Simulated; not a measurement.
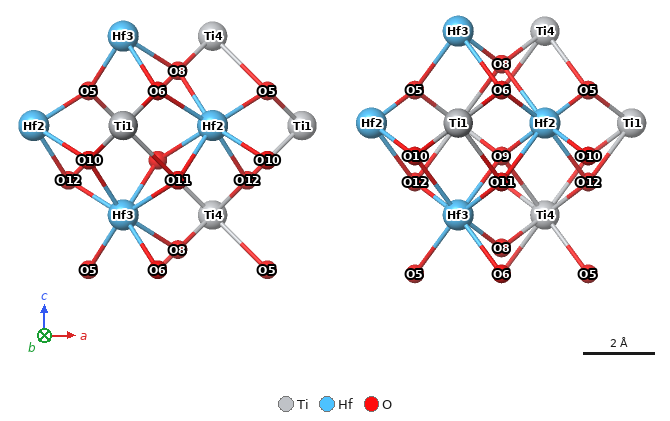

Two geometries of a crystal of HfTiO$_{4}$ (set up in Pban), drawn at one scale. One is the start of a relaxation, the other its converged end. The picture is a ball-and-stick view of the atoms within 4.2 Å of the atom that moves most (axes of the cell of the calculation), seen along the b axis.

The calculation used an electronic-structure code, DFT r2SCAN, scalar-relativistic, plane waves, PAW. (plane-wave cutoff 500 eV; k-point mesh 6 × 6 × 6; occupations gaussian; smearing width 0.02 eV; no spin polarisation; cell and atoms relaxed; force threshold 0.015 eV/Å; at most 60 steps)

Which geometry has the lower energy?

The left one is the relaxed one. Case: 2 of 4 Hf sites taken by Ti, cell and atoms relaxed. The largest moves relative to the cell, 0.30 Å, are those of 8 atoms (O5, O6, O7, O8 and others). O9 goes roughly along [−3 0 −1]. Hf and Ti stay in place. Cell: a 4.910 → 5.064 Å (+3.1 %), b 4.910 → 4.868 Å (−0.9 %), c 5.204 → 5.063 Å (−2.7 %). Volume −0.5 %. Among the contacts that change: Hf2–O11 2.408 → 2.187 Å, Hf2–O10 1.971 → 2.188 Å, Ti1–O11 2.408 → 2.522 Å, Ti1–O10 1.971 → 1.863 Å. Bond angles that change, for instance: Ti1–O8–Hf3 109.2° → 96.2°, Hf2–O8–Ti4 109.2° → 120.1°, Ti1–O8–Hf2 92.3° → 96.2°. The space group (tolerance 0.01 Å) goes from Pban (No. 50) to P4/nbm (No. 125). After 6 accepted moves (7 points after the start) the energy has fallen by 1.462 eV per cell of the calculation. Largest force component: 2.3 eV/Å at the start, 0.0006 eV/Å at the end. Pressure: 2.44 GPa at the start and 0.02 GPa at the end. The SCF was repeated once at an unchanged geometry on a basis and grid sized afresh for the cell, which shifted the energy by 0.6 meV per cell of the calculation at most. Cost: 11 min on 2 threads of Intel(R) Xeon(R) Processor @ 2.50GHz (Skylake/Cascade Lake), with other jobs on the host, peak memory 1.1 GiB.
